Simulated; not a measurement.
A periodic structure is given below.

```
Pt
1.0
     3.91580    0.04405    0.00000
     0.04405    3.91580    0.00000
     0.00000    0.00000    3.91580
Pt
4
Direct
  0.00000 0.00000 0.00000
  0.50000 0.50000 0.00000
  0.50000 0.00000 0.50000
  0.00000 0.50000 0.50000
```

What would you see if this were drawn?

The element is platinum. Strictly the space group is Immm (No. 71, within 0.01 Å). It is a distorted form of a face-centred cubic structure, space group Fm-3m (No. 225) within 0.25 Å: face-centred cubic (Cu type). The cell holds four atoms. Pt is linked to twelve Pt in a cuboctahedral arrangement at 2.74 to 2.80 Å. The bonds build a three-dimensional framework.

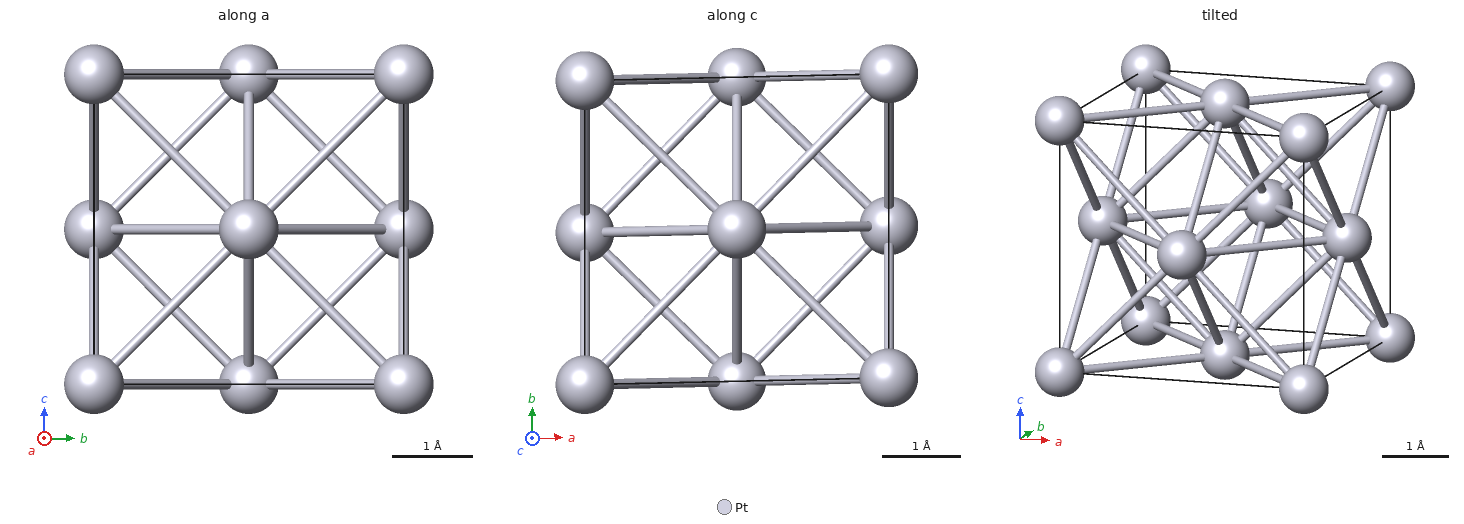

Ball-and-stick drawing of the structure, looking along the a axis, along the c axis and slightly off an axis. Atoms at the boundary of the drawn cell (a repeat of the simulation cell) (the box) are drawn once for each face, edge or corner they touch. Colours: platinum light grey.

Starting structure: a measured structure from the Crystallography Open Database. The cell was then strained or its atoms displaced on purpose. The program was used for an electronic-structure calculation on it.

At this level of theory the run's own cell isn't at rest (compressed, at 6 GPa), so its distances can differ from those at equilibrium, the more so the softer the solid.

The r2SCAN single point behind this needed 56 s on one thread of Intel Xeon at 2.5 GHz (Skylake/Cascade Lake), with a peak memory of 0.61 GiB. Launch command: `dft run input.yaml --threads 1 --pin off --max-ram 2560MiB --backend cpu --events-out ev --progress --plain --runs-dir out`. The host was shared, so the time is rough. The program was a development build.
